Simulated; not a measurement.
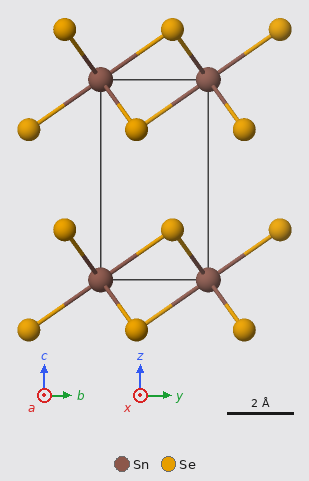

A scan of crystalline SnSe2 (P-3m1): the cell is strained equally along x and y and separately along z, with the atoms kept at their fractional coordinates. x, y and z are the Cartesian axes of the input. The picture shows the reference cell. Style: ball-and-stick. Shown: the cell of the calculation, repeated 2 × 1 × 1 with one cell outlined, along the a axis.

All numbers below come from an electronic-structure code, DFT PBEsol+D3(BJ), scalar-relativistic, plane waves, PAW. Set-up: plane-wave cutoff 420 eV; k-point mesh 12 × 12 × 6; occupations gaussian; smearing width 0.05 eV; no spin polarisation. Energies (free energies at the smearing named) are counted from the cell as listed in its source, which wasn't relaxed.

```
Sn Se
1.0
     3.81100    0.00000    0.00000
    -1.90550    3.30042    0.00000
     0.00000    0.00000    6.13700
Sn Se
1 2
Direct
  0.00000 0.00000 0.00000
  0.33333 0.66667 0.25000
  0.66667 0.33333 0.75000
```

**What energies does the calculation give on a grid with rows −0.080, −0.040, 0.000, 0.040, 0.080 and columns −0.080, −0.040, 0.000, 0.040, 0.080 (strain along x and y; strain along z)?**

Rows: strain along x and y; columns: strain along z; values in meV/atom.

```csv
,−0.080,−0.040,0.000,0.040,0.080
−0.080,453,304,203,145,126
−0.040,192,99,42,20,29
0.000,72,22,0,5,34
0.040,55,38,43,68,112
0.080,111,120,145,186,240
```

In pairs of (strain along x and y; strain along z): the lowest computed point lies at (0.000, 0.000) (0 meV/atom), the highest at (−0.080, −0.080) (453 meV/atom). The valley is tilted: raising the in-plane strain is made harder by raising the strain along z. Over the ranges scanned the energy rises more along the first axis, the in-plane strain. The pressure runs from −9.3 GPa at (0.080, 0.080) to 32.0 GPa at (−0.080, −0.080). The band gap on the mesh, 0.63 eV in the reference, closes at 5 of the 25 computed points.

Cost: 25 of the runs behind this (PBEsol+D3(BJ) single point; inputs of 3 atoms) took 18 to 39 s of wall time each (median 23 s), on one thread of Intel Xeon at 2.5 GHz (Skylake/Cascade Lake). Launch command: `dft run input.yaml --threads 1 --pin off --max-ram 2560MiB --backend cpu --events-out ev --progress --plain --runs-dir out`. The hosts were shared, so the times are rough. The program was a development build.
